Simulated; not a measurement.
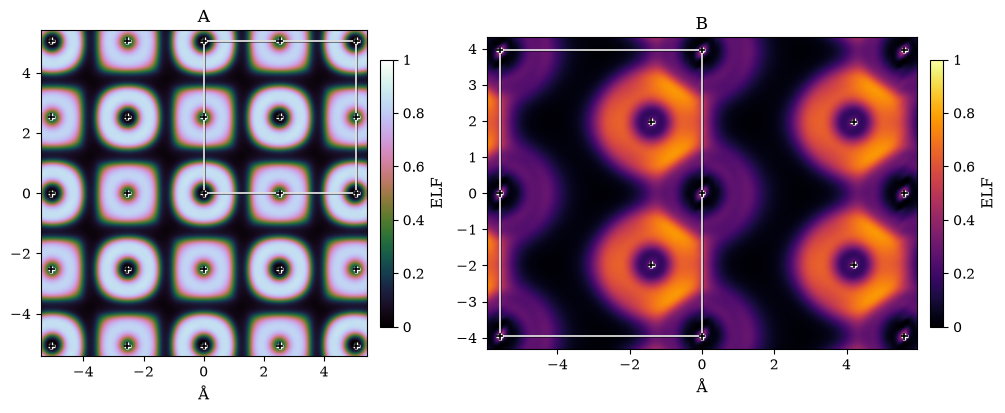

The ELF of 2 systems, each on a plane through atoms (crosses mark nuclei in the plane).

Theory: DFT LDA, scalar-relativistic, plane waves, PAW.

System 1: GaAs, the (110) plane of the conventional cell. Space group F-43m; a cell that goes back to a database of computed crystals (as listed there, or changed since), not necessarily the ambient phase.

```
Ga As
1.0
     5.60338    0.00000    0.00000
     0.00000    0.00000   -5.60338
     0.00000    5.60338    0.00000
Ga As
4 4
Direct
  0.50000 0.50000 0.00000
  0.00000 0.50000 0.50000
  0.00000 0.00000 0.00000
  0.50000 0.00000 0.50000
  0.75000 0.75000 0.25000
  0.25000 0.75000 0.75000
  0.25000 0.25000 0.25000
  0.75000 0.25000 0.75000
```

System 2: SrO, the (100) plane of the conventional cell. Space group Fm-3m.

```
CELL_PARAMETERS angstrom
5.06438 0.00000 0.00000
0.00000 5.06438 0.00000
0.00000 0.00000 5.06438
ATOMIC_POSITIONS crystal
Sr 0.00000 0.00000 0.00000
Sr 0.50000 0.50000 0.00000
Sr 0.50000 0.00000 0.50000
Sr 0.00000 0.50000 0.50000
O 0.50000 0.00000 0.00000
O 0.00000 0.50000 0.00000
O 0.00000 0.00000 0.50000
O 0.50000 0.50000 0.50000
```

Q: Match each panel to its system.

A: Panel A is system 2, SrO: the plane holds Sr and O. Sr–O (2.53 Å): the ELF is about 0.10 at the midpoint; a closed-shell, largely ionic contact. Panel B is system 1, GaAs: the plane holds Ga and As. Ga–As (2.43 Å): the ELF peaks at about 0.75 between the atoms: localised, covalent bonding.

Timing: of two timed runs behind this (LDA cell relaxation; inputs of 2 atoms), the shorter took 4.5 s of wall time and the longer 11 s, on 1 to 8 threads of Arm Neoverse N1 or Intel Xeon 6975P-C (Granite Rapids). Launch command of the longer: `dft run input.yaml --threads 1 --pin off --max-ram 1228MiB --backend cpu --events-out ev --progress --plain --runs-dir out`. The hosts were shared with other jobs. The program was a development build.
